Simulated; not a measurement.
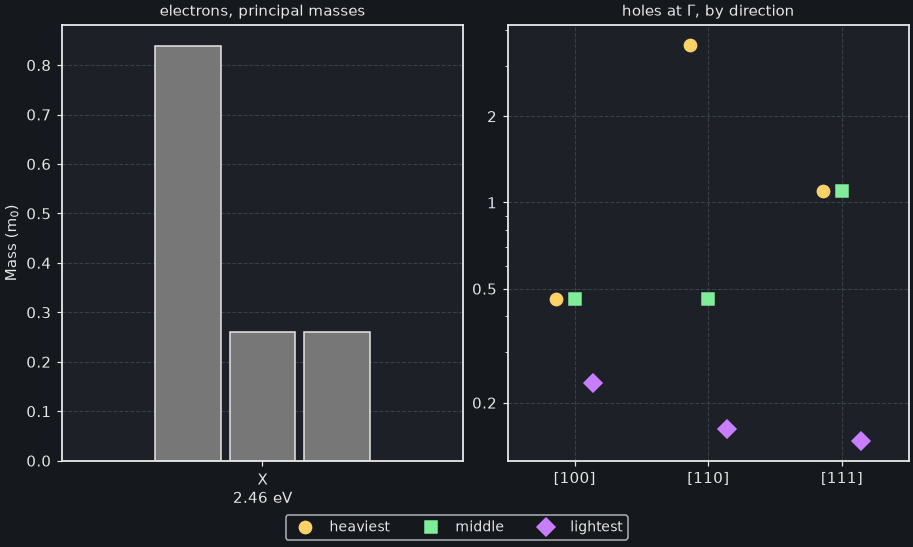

Effective masses at the band extrema of zincblende BeSe, space group F-43m (No. 216), 2 atoms in the primitive cell, in a cell relaxed beforehand (cubic a = 5.128 Å), in units of the free-electron mass, from finite differences of the levels. Left, the three principal masses of each conduction valley, with its energy above the valence top; right, the masses of the bands that meet at the valence top.

Level of theory: PBEsol, built-in PAW set, no spin polarisation, no spin-orbit coupling, 8×8×8 k mesh, 420 eV cutoff.

What are the masses of the lowest valley?

It lies at X, 2.46 eV above the valence top, with one mass of 0.84 and two of 0.261. Its 3 equivalent valleys give a density-of-states mass N^(2/3) (m1 m2 m3)^(1/3) = 0.801, and averaged over them a conductivity mass 3/(1/m1 + 1/m2 + 1/m3) = 0.339.

How do the hole masses depend on direction?

Along [100] 0.461, 0.461 and 0.234; along [110] 3.56, 0.461 and 0.162; along [111] 1.1, 1.1 and 0.147.

Spin-orbit coupling is left out, which matters for Se. The PAW data sets were made with another functional. LDA, GGA and most meta-GGA functionals understate gaps. Without spin-orbit coupling the bands that meet at the top aren't the heavy and light holes of experiment. An understated gap makes light masses too light.

The run behind this (2 atoms in its input) took 2.6 s on one thread of Arm Neoverse V1, with a peak memory of 0.24 GiB. The command was `dft run input.yaml --threads 1 --pin off --max-ram 3072MiB --backend cpu --events-out ev --progress --plain --runs-dir out`. The host was shared, and the program was a development build.
